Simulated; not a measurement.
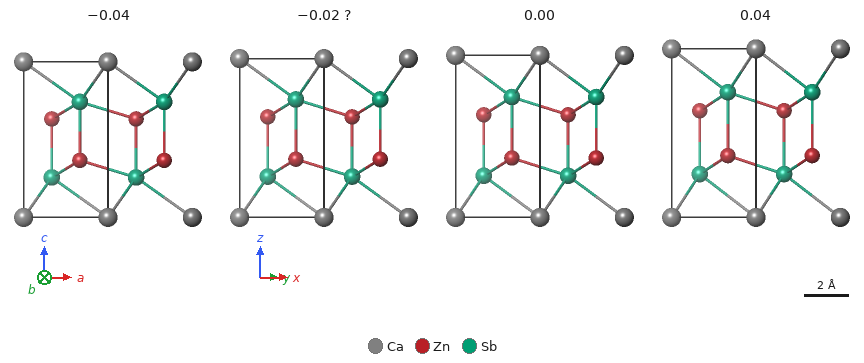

Energy scan for crystalline CaZn2Sb2 (P-3m1), in which the cell is strained along z alone, with the atoms kept at their fractional coordinates. x, y and z are the Cartesian axes of the input. Style: ball-and-stick. Shown: the cell of the calculation, repeated 2 × 1 × 1 with one cell outlined, along the b axis.

These are results of DFT PBE, scalar-relativistic, plane waves, PAW, not measurements. Set-up: plane-wave cutoff 420 eV; k-point mesh 12 × 12 × 8; occupations gaussian; smearing width 0.15 eV; no spin polarisation. Energies (free energies at the smearing named) are counted from the relaxed crystal.

```tsv
strain	ΔE (meV/atom)
−0.040	12.7
−0.030	7.0
−0.020	?
0.000	0.0
0.010	0.6
0.030	5.5
0.040	9.6
```

> Fill in the missing row.

A straight line between the two neighbours gives 4.7 meV/atom. A cubic through the four nearest rows (−0.040, −0.030, 0.000, 0.010) gives, with Lagrange weights, (−0.3000)(12.7) + (1.0000)(7.0) + (0.5000)(0.0) + (−0.2000)(0.6) = 3.1 meV/atom. The calculation gives 3.1 meV/atom, so the cubic is right to the digits shown and the straight line 1.6 meV/atom too high, as the curve bends upwards here.

The whole profile:

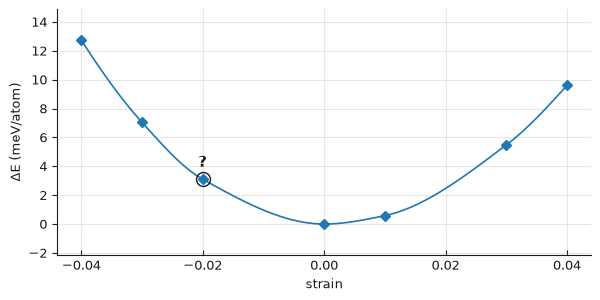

Timing: 7 of the runs behind this (PBE single point; inputs of 5 atoms) needed 31 to 37 s of wall time each (median 35 s), on one thread (processor not recorded). The program was a development build.
